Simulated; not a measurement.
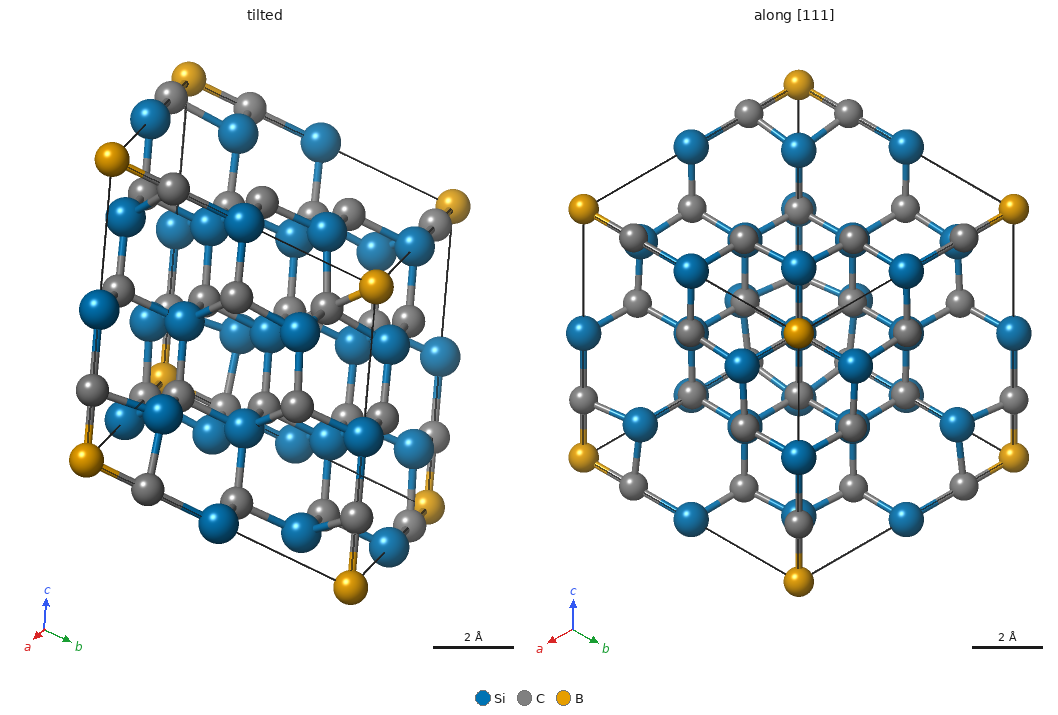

A ball-and-stick picture of a crystal structure, seen slightly off an axis and along [111]. The parallelepiped is the simulation cell. Cell: a = 7.586 Å, b = 7.586 Å, c = 7.586 Å, α = 109.47°, β = 109.47°, γ = 109.47°.

- The structure is one of Si$_{16}$BC$_{16}$.
- The cell comprises 1 formula unit: 16 Si, 1 B, 16 C.
- Si is coordinated by four C in a distorted tetrahedral arrangement at about 1.9 to 2.0 Å. About every B there are four C in a tetrahedral arrangement at about 1.8 Å.
- The bonds build a three-dimensional framework.

The model was built from a structure listed in the Materials Project, repeated into a supercell with a point defect put in. The cell was then strained or its atoms displaced on purpose. The atoms were relaxed in a fixed cell with the program, DFT PBE, scalar-relativistic, plane waves, PAW.

Time and hardware: the PBE relaxation behind this (33 atoms in its input) took 48 s (wall time) on 4 threads of Arm Neoverse V1, with a peak memory of 0.91 GiB. The host was shared, and the program was a development build.
